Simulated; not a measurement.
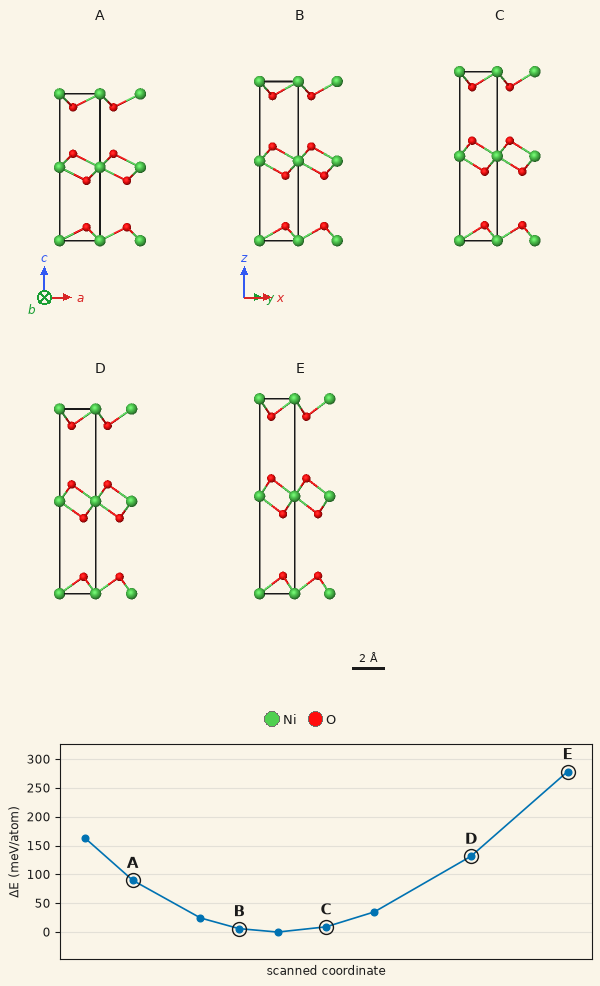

A scan of crystalline NiO₂ (P6_3/mmc) along one coordinate. x, y and z are the Cartesian axes of the input. The picture is a ball-and-stick view of the cell of the calculation, repeated 2 × 2 × 1 with one cell outlined, seen along the b axis.

The calculation used an electronic-structure code, DFT r2SCAN, scalar-relativistic, plane waves, PAW. Set-up: plane-wave cutoff 500 eV; k-point mesh 12 × 12 × 4; occupations gaussian; smearing width 0.05 eV; no spin polarisation. Energies (free energies at the smearing named) are counted from the relaxed crystal.

**Which coordinate changes from frame to frame?**

The ratio of the cell's length along z to its lengths across, counted as 1 for the reference, is changed at fixed volume (a c/a path), with the atoms kept at their fractional coordinates. In the frames the relative ratio is 0.85 (A), 0.96 (B), 1.05 (C), 1.20 (D), 1.30 (E). The lowest computed point lies at the relative ratio 1.00 (0.0 meV/atom). At the ends of the scan the energy is 163.8 meV/atom (0.80) and 278.5 meV/atom (1.30). The distortion keeps the space group P6_3/mmc. At the relative ratio 1.30 the cell of the drawing goes a 2.773 → 2.541 Å, b 2.773 → 2.541 Å, c 10.270 → 12.233 Å.

Limits of the set-up: layers or molecules are held without a dispersion correction, so any spacing between them is unreliable.

Run times: 9 of the runs behind this (r2SCAN single point; inputs of 6 atoms) took 33 to 51 s of wall time each (median 39 s), on one thread of Intel Xeon at 2.5 GHz (Skylake/Cascade Lake). Launch command: `dft run input.yaml --threads 1 --pin off --max-ram 2560MiB --backend cpu --events-out ev --progress --plain --runs-dir out`. The hosts were shared, so the times are rough. The program was a development build.
